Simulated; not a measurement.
Given this structure:

```cif
data_structure
_symmetry_space_group_name_H-M 'P 63/m c m'
_symmetry_Int_Tables_number 193
_cell_length_a 9.0723
_cell_length_b 9.0723
_cell_length_c 6.6556
_cell_angle_alpha 90.000
_cell_angle_beta 90.000
_cell_angle_gamma 120.000
_cell_volume 474.40
loop_
_atom_site_label
_atom_site_type_symbol
_atom_site_symmetry_multiplicity
_atom_site_Wyckoff_symbol
_atom_site_fract_x
_atom_site_fract_y
_atom_site_fract_z
_atom_site_occupancy
Y1 Y 4 d 0.66667 0.33333 0.50000 1
Y2 Y 6 g 0.76234 0.76234 0.25000 1
Pb1 Pb 6 g 0.39458 0.39458 0.25000 1
```

### Summarise the structure in words.

Its composition is Y5Pb3. The symmetry is that of P6_3/mcm (No. 193), on a primitive hexagonal lattice. Cell content 10 Y, 6 Pb; Z = 2. Pb bonds to seven Y at 3.12 to 3.34 Å. Y takes two kinds of site: 4d with six Pb and two Y (3.25 Å to Pb, 3.33 Å to Y); 6g with three Pb at 3.12 to 3.34 Å. The bonds build a three-dimensional framework.

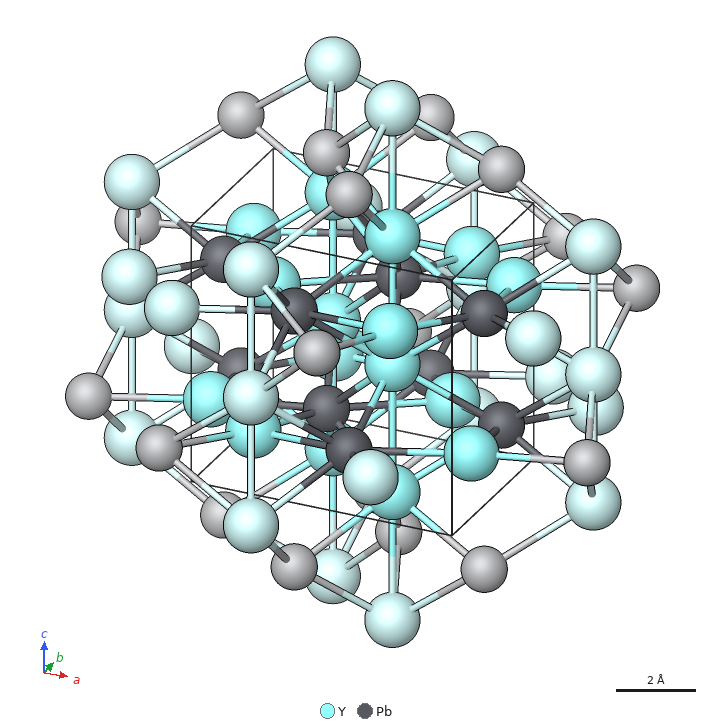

The figure gives a ball-and-stick picture of the atoms, viewed slightly off an axis. The conventional unit cell is drawn as a box. Neighbours across the faces are drawn wherever a bond reaches them, in fainter colours. Colours: yttrium teal, lead dark grey.

It goes back to a structure listed in the Materials Project. A relaxation with DFT PBE, scalar-relativistic, plane waves, PAW gave the geometry drawn.

Time and hardware: the PBE cell relaxation behind this (16 atoms in its input) took 3.4 min of wall time on one thread of Intel Xeon 6975P-C (Granite Rapids), with a peak memory of 1.4 GiB. The command was `dft run input.yaml --threads 1 --pin off --max-ram 2560MiB --backend cpu --events-out ev --progress --plain --runs-dir out`. The host was shared, so the time is rough. The program was a development build.
